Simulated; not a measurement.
System: InAs.

Input file:

```
crystal:
  lattice:
    - [-3.0437329619, -3.0437329619, 0.0]
    - [3.0437329619, -3.0437329619, 0.0]
    - [-1.2174931848, -1.2174931848, 12.1749318475]
  atoms:
    - { symbol: In, position: [0.425, 0.5, 0.1875] }
    - { symbol: In, position: [-0.175, 0.0, 0.4375] }
    - { symbol: In, position: [0.225, 0.5, 0.6875] }
    - { symbol: In, position: [-0.375, 0.0, 0.9375] }
    - { symbol: As, position: [0.375, 0.0, 0.3125] }
    - { symbol: As, position: [-0.225, 0.5, 0.5625] }
    - { symbol: As, position: [0.175, 0.0, 0.8125] }
    - { symbol: As, position: [-0.025, 0.5, 0.0625] }
basis:
  ecutwfc: 420
kpoints:
  mp_grid: { grid: [14, 14, 5] }
hamiltonian:
  xc: pbesol
scf:
  occupations: { method: gaussian, width: 0.15 }
output:
  forces: true
  stress: true
  eigenvalues: true
  write_density: true
  write_potential: true
  elf: true
  volumetric_format: npy
```

Run with:

```sh
dft run input.yaml --threads 2 --pin off --max-ram 5120MiB --backend cpu --events-out ev --progress --plain --runs-dir out
```

Below, planes, directions and counts refer to the conventional cell (a = 4.30 Å, b = 4.30 Å, c = 12.30 Å, α = 90.00°, β = 98.05°, γ = 90.00°).

Space group Pm; not relaxed (largest force 1.5 eV/Å).

Method: DFT PBEsol, scalar-relativistic, plane waves, PAW.

Predict the valence pseudo-density and electron localisation function between the atoms.

Answer. In–As (2.64 Å): ρ is about 0.4 e/Å³ halfway; the ELF is about 0.55 at the midpoint.

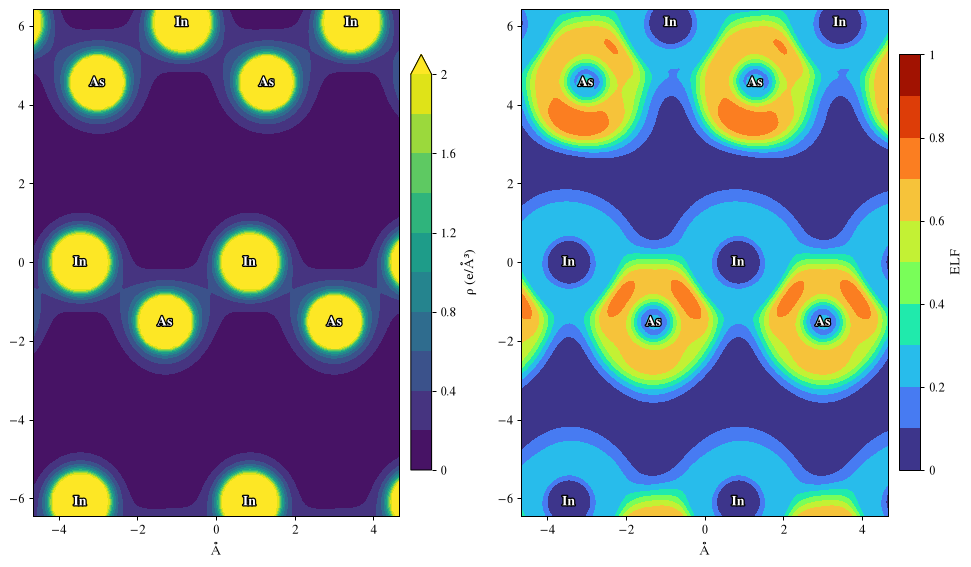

Computed valence pseudo-density and electron localisation function on the (010) plane of the conventional cell, in this order. 

The density is the valence pseudo-density of a PAW calculation; it isn't the true density close to the nuclei.

The PBEsol single point behind this (8 atoms in its input) needed 4.2 min of wall time on 2 threads of Intel Xeon Platinum 8375C (Ice Lake), with a peak memory of 2.7 GiB. The host was shared, and the program was a development build.
